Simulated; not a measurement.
GaSb: single-point calculation (part 1 of 2)

The run: single-point calculation of GaSb (slab, 18 atoms in the cell). Method and program: DFT PBEsol, scalar-relativistic, plane waves, PAW, no spin polarisation.

The structure derives from an entry of the Crystallography Open Database. It belongs to a series of runs on one base structure; here: mixing beta: 0.02. Figures and captions count atoms from 1; the log counts them from 0 in places.

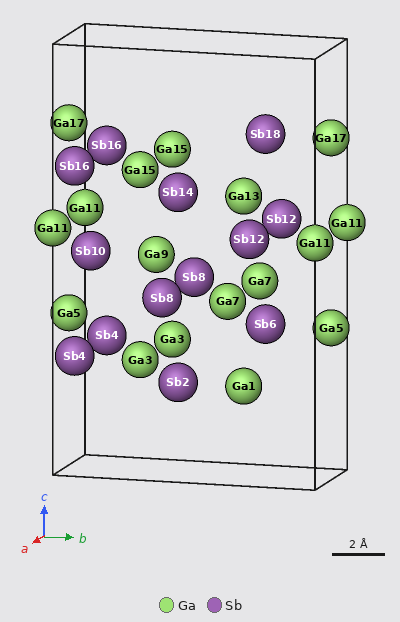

The structure as given in the input (spheres-only view of the cell of the calculation, with the vacuum cut short, seen slightly off an axis; atoms are numbered from 1 in the order of the input). An atom can appear more than once, as a periodic image.

**Input file**
```yaml
crystal:
  lattice:
    - [4.3212908972, 0.0, 0.0]
    - [0.0, 10.5849577283, 0.0]
    - [0.0, 0.0, 24.979593851]
  atoms:
    - { symbol: Ga, position: [0.5, 0.6666666667, 0.3002450738] }
    - { symbol: Sb, position: [0.5, 0.4166666667, 0.3002450738] }
    - { symbol: Ga, position: [0.0, 0.3333333333, 0.3501838054] }
    - { symbol: Sb, position: [0.0, 0.0833333333, 0.3501838054] }
    - { symbol: Ga, position: [0.5, 0.0, 0.4001225369] }
    - { symbol: Sb, position: [0.5, 0.75, 0.4001225369] }
    - { symbol: Ga, position: [0.0, 0.6666666667, 0.4500612685] }
    - { symbol: Sb, position: [0.0, 0.4166666667, 0.4500612685] }
    - { symbol: Ga, position: [0.5, 0.3333333333, 0.5] }
    - { symbol: Sb, position: [0.5, 0.0833333333, 0.5] }
    - { symbol: Ga, position: [0.0, 0.0, 0.5499387315] }
    - { symbol: Sb, position: [0.0, 0.75, 0.5499387315] }
    - { symbol: Ga, position: [0.5, 0.6666666667, 0.5998774631] }
    - { symbol: Sb, position: [0.5, 0.4166666667, 0.5998774631] }
    - { symbol: Ga, position: [0.0, 0.3333333333, 0.6498161946] }
    - { symbol: Sb, position: [0.0, 0.0833333333, 0.6498161946] }
    - { symbol: Ga, position: [0.5, 0.0, 0.6997549262] }
    - { symbol: Sb, position: [0.5, 0.75, 0.6997549262] }
basis:
  ecutwfc: 420
kpoints:
  mp_grid: { grid: [8, 4, 1] }
hamiltonian:
  xc: pbesol
scf:
  occupations: { method: gaussian, width: 0.1 }
  mixing: { beta: 0.02 }
  max_iter: 82
output:
  forces: true
  stress: true
  eigenvalues: true
efield:
  axis: 3
  dipole_correction: true
  ramp_width: 0.04
```

Hardware: 2 threads of AMD EPYC (Zen 5), 32 GiB of memory available, shared host.

Launch command:
```bash
dft run input.yaml --threads 2 --pin off --max-ram 5120MiB --backend cpu --events-out ev --progress --plain --runs-dir out
```

**The program's output**
```
Engine: dft, x86_64-unknown-linux-gnu
Pseudopotentials: kind: paw
Pseudopotential: Ga, paw, valence charge 13, recommended cutoff 420 eV (normal), Ga.paw
Pseudopotential: Sb, paw, valence charge 15, recommended cutoff 420 eV (normal), Sb.paw
Functional definition: PBEsol
  exchange = pbesol_x
  correlation = pbesol_c
Crystal: 18 atoms, lattice volume = 1142.584 Å³
Basis set: ecut = 420 eV, 22315 PW (Γ), exchange–correlation on 60×144×360 points (8 copies of the dense FFT grid, shifted against one another)
Bands: 152, of which v1, the nominal top of the filled ones, is band 126 counted from 1 (125 counted from 0)
Symmetry: 2 space group operations
Space group: Pm (ITA 6), of the structure as read, at distance tolerance 1.0e-4 Å
k-points: 15 of 32 (time reversal used)
Non-local potential: Ga, projectors of the file, l = 0: 2, l = 1: 2, l = 2: 3, l = 3: 1
Non-local potential: Sb, projectors of the file, l = 0: 2, l = 1: 2, l = 2: 2, l = 3: 2
PAW form: soft (Blöchl's): semilocal exchange-correlation on the pseudo side does not see the compensation charge
PAW frozen core: Ga, regenerated for the run's functional, and the local potential with it (the file was generated under x = pbe(κ = 0.804, μ = 0.2195149727645171), c = pbe(β = 0.06672455060314922))
PAW frozen core: Sb, regenerated for the run's functional, and the local potential with it (the file was generated under x = pbe(κ = 0.804, μ = 0.2195149727645171), c = pbe(β = 0.06672455060314922))
PAW one-centre angular grid: Ga, 590 points (default); XC on 64 Gauss nodes
PAW one-centre angular grid: Sb, 590 points (default); XC on 64 Gauss nodes
Initial density: superposition of atomic densities (neutral atoms: chi_scale 0, normalization atom), corrected by the library's trained network
Initial wavefunctions: pseudopotential atomic-orbital guess
Functional: x = pbesol(κ = 0.804, μ = 0.12345679012345678), c = pbesol(β = 0.046)
SCF iter   1: F=—  HF=-91357.787697 eV  |F-HF|=—  |Δ(HF+E_count)|=         —  Δρ=2.39e-3  dr2=6.40e-1  ethr=1.77e-3  p=0.105 e·Å  D=1.67e-2 V/Å  ΔV_dip=-0.42 eV  dr2_dipole=3.33e-1  V_vac-E_F(+/−)=4.54/4.95 eV  ⟨swp⟩=6.4  Hψ=8685  notcnv=0  defer=60
efield: sawtooth ramp at fractional position 0.9800 (placed from the atoms, in the widest stretch of the axis that holds none; the zero of the levels goes with the place), width 0.0400; the density the first Hamiltonian is built on has a dipole p = 0.105 e·Å; the dipole correction subtracts the counter field D = 1.67e-2 V/Å, which shifts the + side's vacuum level by -0.42 eV against the − side's; the planar-averaged density in the ramp window peaks in size at 4.5e-6 e/Å³
preconditioner: auto → LDOS  [metal: Δε(μ)=0.026 eV  Ē_g=13.266 eV  σ=0.100 eV  W_gap=0.15  n_scr=192 (ndim 8)  ℏωp=14.0 eV  f_vac=0.511  D(μ)=8.23/eV (n_scr^D=22)  β=0.02 kept]
SCF iter   2: F=—  HF=-91357.770654 eV  |F-HF|=—  |Δ(HF+E_count)|=   1.70e-2  Δρ=2.54e-3  dr2=5.88e-1  ethr=2.54e-4  p=0.107 e·Å  D=1.69e-2 V/Å  ΔV_dip=-0.42 eV  dr2_dipole=2.97e-1  V_vac-E_F(+/−)=4.53/4.96 eV  ⟨swp⟩=1.0  Hψ=2625  notcnv=0  defer=70
SCF iter   3: F=—  HF=-91357.790703 eV  |F-HF|=—  |Δ(HF+E_count)|=   2.00e-2  Δρ=3.26e-3  dr2=3.18e-1  ethr=2.33e-4  p=0.129 e·Å  D=2.04e-2 V/Å  ΔV_dip=-0.51 eV  dr2_dipole=1.19e-1  V_vac-E_F(+/−)=4.42/4.93 eV  ⟨swp⟩=2.0  Hψ=3364  notcnv=0  defer=70
SCF iter   4: F=—  HF=-91357.803473 eV  |F-HF|=—  |Δ(HF+E_count)|=   1.28e-2  Δρ=3.97e-3  dr2=1.70e-1  ethr=1.26e-4  p=0.152 e·Å  D=2.41e-2 V/Å  ΔV_dip=-0.60 eV  dr2_dipole=1.00e-2  V_vac-E_F(+/−)=4.31/4.91 eV  ⟨swp⟩=1.0  Hψ=2020  notcnv=0  defer=70
SCF iter   5: F=—  HF=-91357.744587 eV  |F-HF|=—  |Δ(HF+E_count)|=   5.89e-2  Δρ=1.64e-3  dr2=2.61e-2  ethr=6.76e-5  p=0.156 e·Å  D=2.48e-2 V/Å  ΔV_dip=-0.62 eV  dr2_dipole=6.09e-5  V_vac-E_F(+/−)=4.30/4.92 eV  ⟨swp⟩=2.0  Hψ=3231  notcnv=0  defer=70
SCF iter   6: F=—  HF=-91357.736602 eV  |F-HF|=—  |Δ(HF+E_count)|=   7.99e-3  Δρ=2.67e-4  dr2=3.84e-3  ethr=1.04e-5  p=0.155 e·Å  D=2.46e-2 V/Å  ΔV_dip=-0.61 eV  dr2_dipole=1.84e-7  V_vac-E_F(+/−)=4.31/4.93 eV  ⟨swp⟩=2.0  Hψ=3614  notcnv=0  defer=70
SCF iter   7: F=—  HF=-91357.736361 eV  |F-HF|=—  |Δ(HF+E_count)|=   2.41e-4  Δρ=1.97e-4  dr2=1.93e-3  ethr=1.52e-6  p=0.156 e·Å  D=2.46e-2 V/Å  ΔV_dip=-0.62 eV  dr2_dipole=2.65e-4  V_vac-E_F(+/−)=4.31/4.93 eV  ⟨swp⟩=2.0  Hψ=3121  notcnv=0  defer=70
SCF iter   8: F=—  HF=-91357.736210 eV  |F-HF|=—  |Δ(HF+E_count)|=   1.51e-4  Δρ=1.55e-4  dr2=8.94e-4  ethr=7.67e-7  p=0.155 e·Å  D=2.45e-2 V/Å  ΔV_dip=-0.61 eV  dr2_dipole=9.51e-5  V_vac-E_F(+/−)=4.31/4.93 eV  ⟨swp⟩=2.0  Hψ=3117  notcnv=0  defer=70
SCF iter   9: F=—  HF=-91357.736116 eV  |F-HF|=—  |Δ(HF+E_count)|=   9.41e-5  Δρ=1.04e-4  dr2=2.79e-4  ethr=3.55e-7  p=0.154 e·Å  D=2.43e-2 V/Å  ΔV_dip=-0.61 eV  dr2_dipole=4.60e-5  V_vac-E_F(+/−)=4.32/4.92 eV  ⟨swp⟩=2.0  Hψ=3122  notcnv=0  defer=70
SCF iter  10: F=—  HF=-91357.736037 eV  |F-HF|=—  |Δ(HF+E_count)|=   7.87e-5  Δρ=2.74e-5  dr2=2.57e-5  ethr=1.11e-7  p=0.153 e·Å  D=2.43e-2 V/Å  ΔV_dip=-0.61 eV  dr2_dipole=3.82e-6  V_vac-E_F(+/−)=4.32/4.92 eV  ⟨swp⟩=2.0  Hψ=3244  notcnv=0  defer=70
SCF iter  11: F=—  HF=-91357.735990 eV  |F-HF|=—  |Δ(HF+E_count)|=   4.71e-5  Δρ=1.29e-5  dr2=6.58e-6  ethr=1.02e-8  p=0.153 e·Å  D=2.42e-2 V/Å  ΔV_dip=-0.61 eV  dr2_dipole=1.58e-6  V_vac-E_F(+/−)=4.32/4.92 eV  ⟨swp⟩=2.0  Hψ=3381  notcnv=0  defer=232
SCF iter  12: F=—  HF=-91357.735991 eV  |F-HF|=—  |Δ(HF+E_count)|=   1.31e-6  Δρ=6.53e-6  dr2=1.85e-6  ethr=2.61e-9  p=0.153 e·Å  D=2.42e-2 V/Å  ΔV_dip=-0.61 eV  dr2_dipole=3.48e-7  V_vac-E_F(+/−)=4.32/4.92 eV  ⟨swp⟩=2.0  Hψ=3245  notcnv=0  defer=232
SCF iter  13: F=—  HF=-91357.735991 eV  |F-HF|=—  |Δ(HF+E_count)|=   6.60e-8  Δρ=3.08e-6  dr2=2.62e-7  ethr=7.32e-10  p=0.153 e·Å  D=2.42e-2 V/Å  ΔV_dip=-0.61 eV  dr2_dipole=3.02e-9  V_vac-E_F(+/−)=4.32/4.92 eV  ⟨swp⟩=2.0  Hψ=3242  notcnv=0  defer=232
SCF iter  14: F=-91357.735991 eV  HF=-91357.735991 eV  |F-HF|=2.99e-8  |Δ(HF+E_count)|=   5.81e-8  Δρ=1.61e-6  dr2=7.92e-8  ethr=3.97e-11  p=0.153 e·Å  D=2.42e-2 V/Å  ΔV_dip=-0.61 eV  dr2_dipole=3.78e-9  V_vac-E_F(+/−)=4.32/4.92 eV  ⟨swp⟩=14.1  Hψ=10699  notcnv=0
SCF 1 converged in 14 iterations: F = -91357.735991 eV  dr2 = 7.92e-8
  greatest PAW one-centre occupation: 0.996 electrons in one spin orbital (limit 2), on the Sb atom at site 17 (counted from 0), in its partial waves of l = 2
```

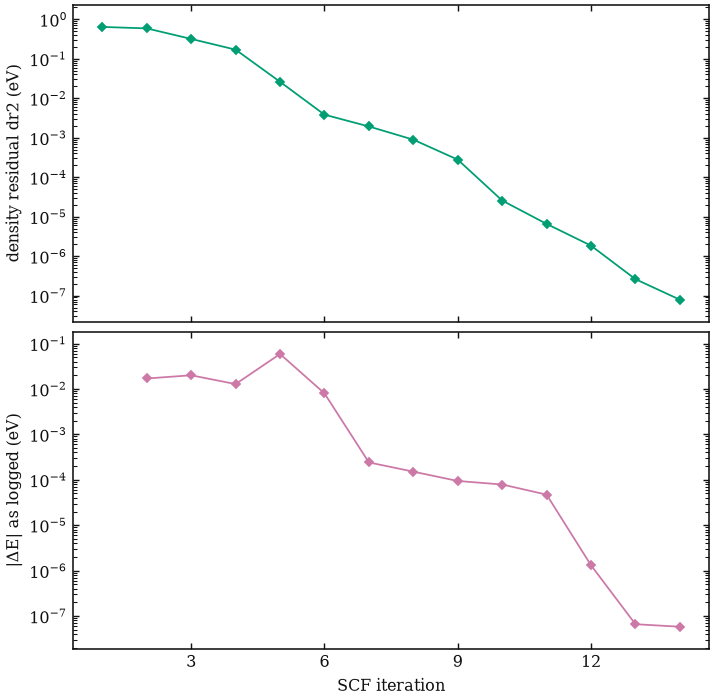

Convergence of the self-consistent field: density residual dr2 and size of the energy change against the SCF iteration. The residual falls at every step.

```
SCF converged after 14 iterations
Free energy (F): -91357.735991 eV
Harris-Foulkes:  -91357.735991 eV  (|F-HF|=2.99e-8)
Internal energy: -91357.691081 eV  (E = F + TS)
E sigma→0 (E₀):  -91357.713536 eV
Entropy (-TS):   -0.044910 eV (-2.495 meV/atom)
Fermi energy:    0.816782 eV
Dipole field:    D = 0.024197 V/Å  (p = 0.152788 e·Å, saw-weighted, corrected)
Work function:   Φ+ = 4.3155 eV   Φ− = 4.9200 eV
Levels:          The Fermi level and band energies are counted from a zero that moves with the ramp; work functions are not
--- Per-component energies (eV) ---
  E_band       = -4029.483949
  E_kinetic    = 2902.675252
  E_local      = -195207.035260  (includes V_loc(G=0)·N_el)
  E_nonlocal   = 7101.007630
  E_hartree    = 95343.698724
  E_xc         = -1847.299505
  E_vxc        = -1382.618317  (∫ρ·V_xc dr)
  E_paw        = -58031.574351  (= ΣΔE_a)
  E_vpaw       = -8130.885265  (= ΣTr[D̂ρ^β])
  E_aug_tail   = -0.001024  (compensation charges beyond the density's cutoff)
  E_efield     = 0.001849  (sawtooth field / dipole correction)
  E_vefield    = 0.003697  (∫n·V_field dr)
  E_ewald      = 58370.082091
  E_core_change = 10.753514  (= ΣΔE_core)
  E_smearing   = -0.044910  (= −TS)
  E_closure    = -0.000000  (closes the sum)
  Σ components = -91357.735991   (vs F -91357.735991, Δ=0.00e0)
--- Forces (eV/Å), atoms counted from 1 ---
  atom   1  Ga    -0.00000000    -0.22901437     0.04484859
  atom   2  Sb    -0.00000000    -0.34661802    -0.22968701
  atom   3  Ga     0.00000000     0.13804005    -0.07575063
  atom   4  Sb    -0.00000000    -0.26545228    -0.23993367
  atom   5  Ga     0.00000000     0.33106187    -0.17597575
  atom   6  Sb     0.00000000     0.25511128     0.17111058
  atom   7  Ga     0.00000000    -0.10731646     0.02879246
  atom   8  Sb     0.00000000     0.10492936     0.25419623
  atom   9  Ga    -0.00000000    -0.10658207    -0.31911344
  atom  10  Sb     0.00000000     0.05840082     0.32256376
  atom  11  Ga    -0.00000000    -0.10499449    -0.35407655
  atom  12  Sb    -0.00000000    -0.00043090    -0.07137423
  atom  13  Ga     0.00000000     0.42842516     0.10136343
  atom  14  Sb     0.00000000     0.29797708     0.56754270
  atom  15  Ga    -0.00000000    -0.08033474    -0.48854173
  atom  16  Sb     0.00000000     0.46945266     0.85722080
  atom  17  Ga    -0.00000000    -0.79851094    -0.80061859
  atom  18  Sb     0.00000000    -0.04416415     0.40742519
  max |Σ_I F_I| component: 2.02e-5 eV/Å
--- Stress (GPa, compression-positive) ---
       -0.351802      -0.000000       0.000000
       -0.000000      -0.303567       0.115200
        0.000000       0.115200       0.324962
  P = ⅓ Tr σ = -0.1101 GPa (-1.101 kbar)
--- Band table (eV; the first three rows and the last of 15) ---
```

Cost: the PBEsol single point behind this (18 atoms in its input) took 59 s on 2 threads of AMD EPYC 9R45 (Zen 5). The machine was shared with other jobs. The program was a development build.
